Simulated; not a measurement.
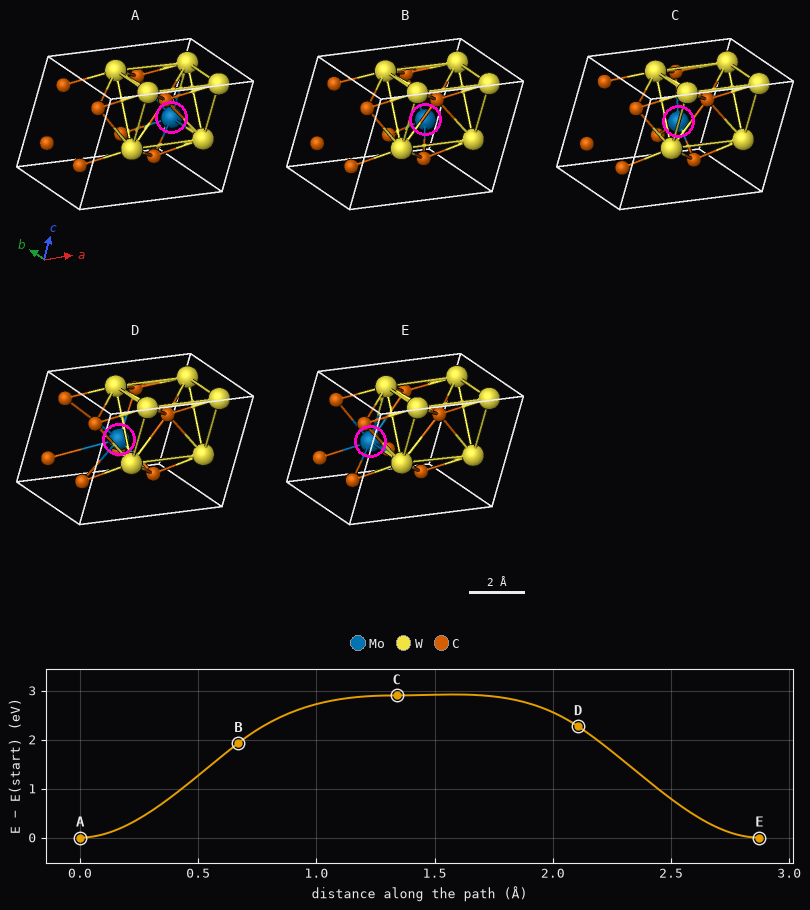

A nudged-elastic-band calculation for a defect cell of composition MoW6C8 (15 atoms in the cell). Images are numbered from 0 (start) to 4 (end). Frames A to E are images 0, 1, 2, 3, 4. A ball-and-stick model of the simulation cell (origin moved), seen slightly off an axis. The moving atom is ringed, with any periodic copies. Bonds to atoms that aren't drawn are left out.

The calculation used DFT PBEsol, scalar-relativistic, plane waves, PAW.

Input file:
```yaml
crystal:
  lattice:
    - [0.0, 0.0, -5.6555137123]
    - [-2.8984787826, -5.020312516, 0.0]
    - [-2.8984787825, 5.0203125161, 0.0]
  atoms:
    - { symbol: Mo, position: [0.5, 0.5, 0.5] }
    - { symbol: W, position: [0.5, 0.4993231601, -0.00033842] }
    - { symbol: W, position: [1.0, 0.5097433987, 0.0048716993] }
    - { symbol: W, position: [0.5, 1.00033842, 0.5006768399] }
    - { symbol: W, position: [1.0, 0.9951283007, 0.4902566013] }
    - { symbol: W, position: [0.5, 1.00033842, -0.00033842] }
    - { symbol: W, position: [1.0, 0.9951283007, 0.0048716993] }
    - { symbol: C, position: [0.2368599327, 0.1666666667, 0.8333333333] }
    - { symbol: C, position: [0.7631400673, 0.1666666667, 0.8333333333] }
    - { symbol: C, position: [0.2598412884, 0.1502876006, 0.3251438003] }
    - { symbol: C, position: [0.7401587116, 0.1502876006, 0.3251438003] }
    - { symbol: C, position: [0.2598412884, 0.6748561997, 0.8497123994] }
    - { symbol: C, position: [0.7401587116, 0.6748561997, 0.8497123994] }
    - { symbol: C, position: [0.2598412884, 0.6748561997, 0.3251438003] }
    - { symbol: C, position: [0.7401587116, 0.6748561997, 0.3251438003] }
basis:
  ecutwfc: 420
  xc_grid: 2
kpoints:
  mp_grid: { grid: [4, 5, 5], shift: [0.5, 0.0, 0.0] }
hamiltonian:
  xc: pbesol
scf:
  occupations: { method: gaussian, width: 0.1 }
output:
  forces: true
neb:
  images: 3
  f_tol: 0.05
  max_iterations: 70
  order_check: false
  final_atoms:
    - { symbol: Mo, position: [0.0, 0.5, 0.5] }
    - { symbol: W, position: [0.5, 0.5097433986, 0.0048716993] }
    - { symbol: W, position: [1.0, 0.4993231595, -0.0003384202] }
    - { symbol: W, position: [0.5, 0.9951283007, 0.4902566014] }
    - { symbol: W, position: [1.0, 1.0003384202, 0.5006768405] }
    - { symbol: W, position: [0.5, 0.9951283007, 0.0048716993] }
    - { symbol: W, position: [1.0, 1.0003384202, -0.0003384202] }
    - { symbol: C, position: [0.2631400632, 0.1666666667, 0.8333333333] }
    - { symbol: C, position: [0.7368599368, 0.1666666667, 0.8333333333] }
    - { symbol: C, position: [0.2401587109, 0.1502876013, 0.3251438006] }
    - { symbol: C, position: [0.7598412891, 0.1502876013, 0.3251438006] }
    - { symbol: C, position: [0.2401587109, 0.6748561994, 0.8497123987] }
    - { symbol: C, position: [0.7598412891, 0.6748561994, 0.8497123987] }
    - { symbol: C, position: [0.2401587109, 0.6748561994, 0.3251438006] }
    - { symbol: C, position: [0.7598412891, 0.6748561994, 0.3251438006] }
```

Run as
```bash
dft run input.yaml --threads 4 --pin off --max-ram 8192MiB --backend cpu --events-out ev --progress --plain --runs-dir out
```

Q: What happens along the path, and what is the barrier?

A: The two ends have the same energy, and the highest point, image 2, lies 2.90 eV above the start. The Mo atom travels furthest, 2.83 Å from end to end, along −a, on a straight line. At the highest image its nearest neighbour (C) is 1.93 Å away, against 2.22 Å at the start, and the surrounding atoms stand up to 0.17 Å off the mean of their end positions. The band converged in 8 iterations. The largest component of the band force went from 7.3 to 0.014 eV/Å. The climbing image converged on the top of the path. Its curvatures weren't checked.

Limits of the set-up: the periodic images lie only 5.7 Å apart, so the values are limited by the cell's size.

The run took 4 min on 4 threads of Intel(R) Xeon(R) 6975P-C (Granite Rapids), on a shared host, peak memory 2.2 GiB.
